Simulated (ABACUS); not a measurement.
# Geometry relaxation, with input and output: CsBr (part 3 of 3)

CsBr (Pm-3m, 2 atoms in the cell); Kohn-Sham DFT of a periodic cell, PBE, unnamed-code NC PBE, no spin polarisation (ABACUS 3.10.1); cutoff 1360.57 eV, 6×6×6 k-mesh, fermi-dirac of 0.05 eV. The structure derives from a Materials Project entry. The settings are looser than a standard set-up, so the numbers are not reference values.

Geometry of the input (Å; fractional positions):
```
4.3256  0.0000  0.0000
0.0000  4.3256  0.0000
0.0000  0.0000  4.3256
Cs 0.0000  0.0000  0.0000
Br 0.5000  0.5000  0.5000
```

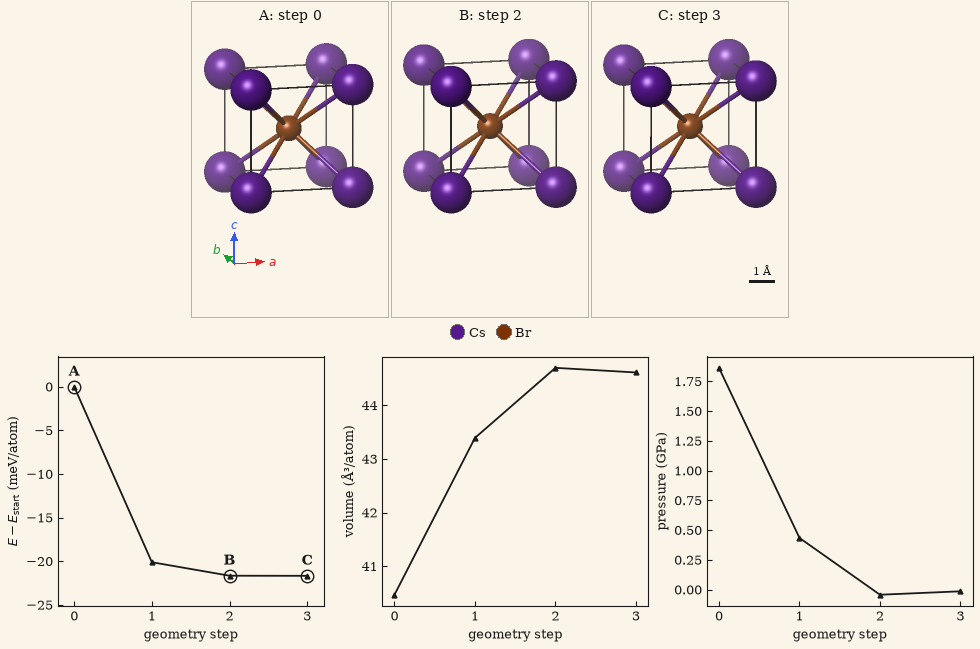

*Frames of the relaxation (ball-and-stick view of the cell of the calculation, seen slightly off an axis) above the curves, on which the letters mark them (steps are counted from 0).*

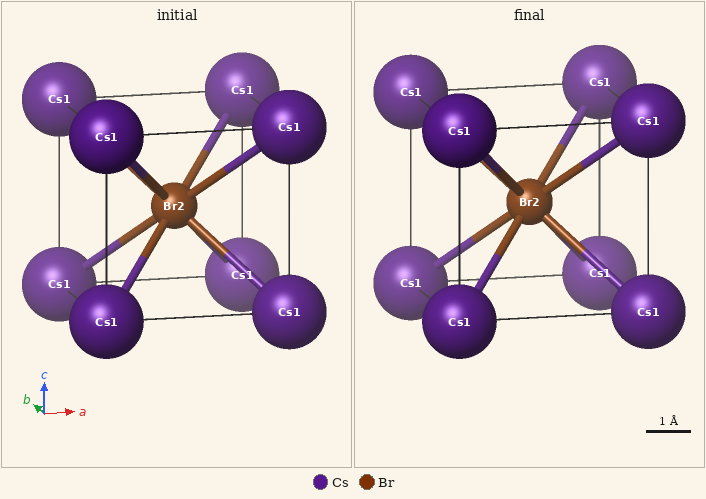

*Before (left) and after (right) the relaxation, at one scale (ball-and-stick view of the cell of the calculation, seen slightly off an axis).*

After 3 geometry steps the energy has fallen by 21.7 meV per atom. All forces vanish by symmetry, so only the cell relaxes. Pressure: 1.86 GPa at the start and −0.01 GPa at the end. The atoms keep their places relative to the cell (all moves are under 0.005 Å). The drawn cell changes as follows: a = b = c 4.326 → 4.469 Å (+3.3 %); the volume changes by +10.2 %. Among the contacts that change: Cs1–Br2 3.746 → 3.870 Å. The space group stays Pm-3m (No. 221). (Atoms are counted from 1 in the order of the input.)

Summary:

| quantity | value |
| --- | --- |
| outcome | converged |
| space group (tolerance 0.01 Å) | Pm-3m (221) |
| electrons treated | 16 |
| free energy | −1171.0828 eV |
| Fermi energy | 5.285 eV |
| pressure | −0.01 GPa |
| final volume | 89.23 Å³ |
| largest force (length of the vector) at the end | under 0.001 eV/Å |
| final cell | a = 4.469 Å, b = 4.469 Å, c = 4.469 Å, α = 90.00°, β = 90.00°, γ = 90.00° |

Notes:

The settings depart from the standard set-up of this series, which can bear on the numbers. Points of doubt noted for this run: home made orbitals.

Hardware used: 4 MPI ranks of AMD EPYC 7R43 (Zen 3). The host was shared with other jobs.
